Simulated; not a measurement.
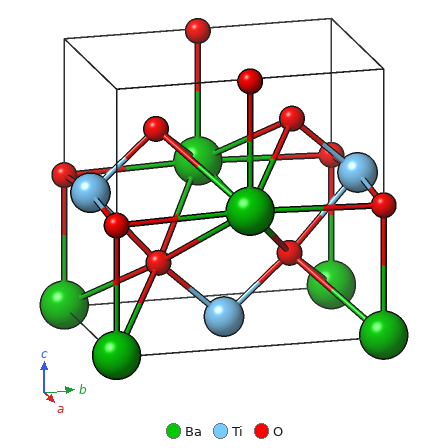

System: BaTiO₃, space group Amm2 (No. 38). The picture shows the conventional cell.

Structure:
```yaml
crystal:
  lattice:
    - [3.94967, 0.00000, 0.00000]
    - [0.00000, 2.82859, 2.83898]
    - [0.00000, -2.82859, 2.83898]
  atoms:
    - { symbol: Ba, position: [0.00000, 0.00706, 0.00706] }
    - { symbol: Ti, position: [0.50000, 0.51990, 0.51990] }
    - { symbol: O, position: [0.00000, 0.49142, 0.49142] }
    - { symbol: O, position: [0.50000, 0.49372, 0.98477] }
    - { symbol: O, position: [0.50000, 0.98477, 0.49372] }
```

How it was computed, with an electronic-structure code: perturbation theory at the zone centre of a relaxed insulator, optical modes (intensities summed over a level), dielectric tensors and Born charges, a negative frequency is imaginary, spin-unpolarised plane waves. Level: PBEsol.

```json
{"setting": "periodic directions", "value": "3"}
{"setting": "potentials", "value": "PAW"}
{"setting": "wave cutoff", "value": "420 eV"}
{"setting": "k mesh", "value": "6×6×6"}
```

What does the calculation give for the infrared spectrum of the zone-centre phonons?

One mode is imaginary, the softest at 75.5i cm⁻¹, so the structure is dynamically unstable. The strongest infrared line is at 239.8 cm⁻¹, followed by 281.5 (76 % of it), 518.1 (20 % of it) and 163.5 (19 % of it).

| frequency (cm⁻¹) | infrared ((debye/Å)²/amu) |
| --- | --- |
| −75.5 | 75.3 |
| 163.5 | 10.2 |
| 167.0 | 5.61 |
| 170.1 | 1.88 |
| 239.8 | 53.1 |
| 277.9 | 0.682 |
| 281.5 | 40.6 |
| 287.9 | 0 |
| 295.4 | 1.85 |
| 468.4 | 4.12 |
| 475.7 | 9.05 |
| 518.1 | 10.8 |

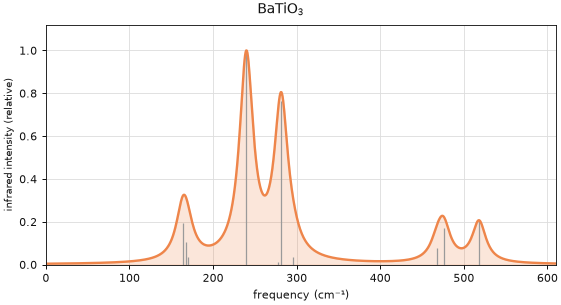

Lines are broadened by Lorentzians of 20 cm⁻¹ full width; the spectrum is scaled to its strongest line. These are zero-field (TO) frequencies; inactive modes don't show. Modes with imaginary frequency are left out of the spectrum.

Time and hardware: the PBEsol phonon run behind this took 2.3 min (wall time) on 2 threads of AMD EPYC 7R13 (Zen 3), with a peak memory of 1.3 GiB. The command was `dft run input.yaml --threads 2 --pin off --max-ram 20275MiB --backend cpu --events-out ev --progress --plain --runs-dir out`. The host was shared, and the program was a development build.
